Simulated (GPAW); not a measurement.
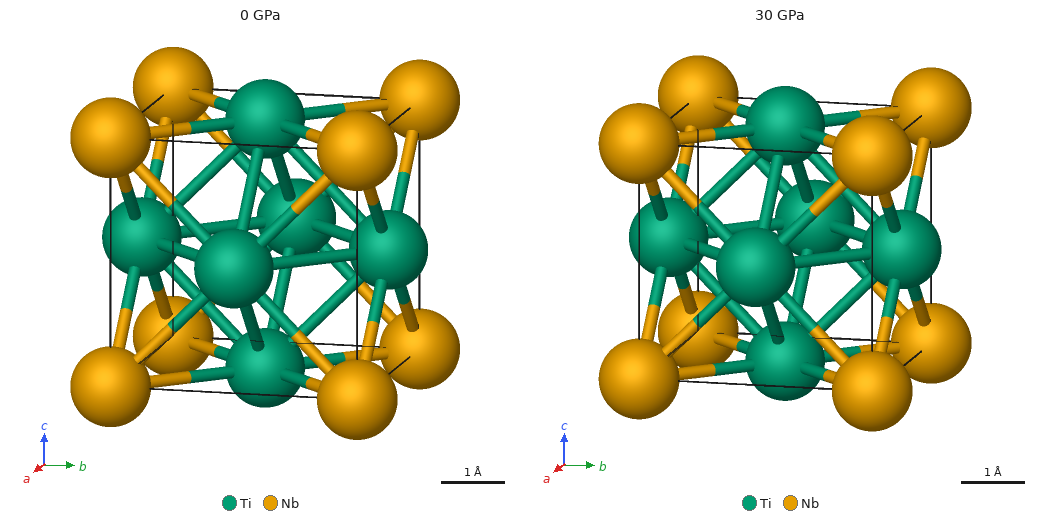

Ti₃Nb, Cu₃Au (L1₂) type, space group Pm-3m (No. 221), relaxed (cell and atoms) under a series of hydrostatic pressures; the conventional cell is drawn at the lowest and the highest, to one scale (sticks follow a distance rule). The start was a structure listed in the Materials Project. It needn't be the stable form of this composition.

Alike in all runs: GPAW 26.7.0; functional PBEsol; potentials PAW data sets generated in the run's folder for this functional; cutoff 600 eV; k mesh 6 × 6 × 6 on the run's cell of 4 atoms; occupations fermi-dirac, width 0.05 eV; no spin polarisation; no spin-orbit coupling.

| pressure (GPa) | volume (Å³/atom) | a (Å) |
| --- | --- | --- |
| 0.2 | 16.859 | 4.070 |
| 2.0 | 16.640 | 4.053 |
| 5.0 | 16.302 | 4.025 |
| 9.9 | 15.798 | 3.983 |
| 19.8 | ? | ? |
| 30.0 | 14.245 | 3.848 |

### Fit a third-order Birch-Murnaghan equation to the rows given and use it to fill in the volume that is left out.

The fit gives V0 = 16.88 Å³/atom, B0 = 134 GPa and B0′ = 3.3, which puts the volume at 19.8 GPa at 14.95 Å³/atom. The run gave volume 14.954 Å³/atom; a 3.911 Å.

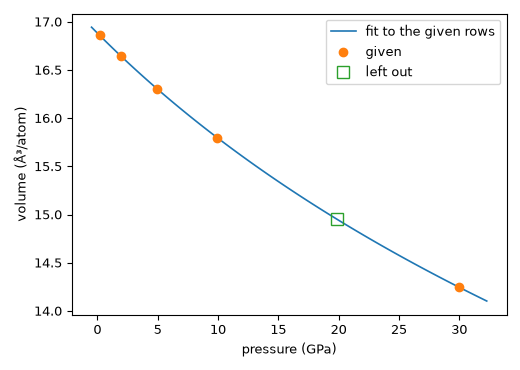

Volume against pressure, with the fit. The structure was kept in its own symmetry, so a change to another phase within this range wouldn't be seen.

Caveat: the grids may change between steps.

Run times: 6 timed runs behind this (PBEsol cell relaxation; inputs of 4 atoms) took 98 s to 2.5 min of wall time each (median 2.1 min), on one thread of Arm Neoverse V2. The hosts were shared with other jobs, which can slow a run.
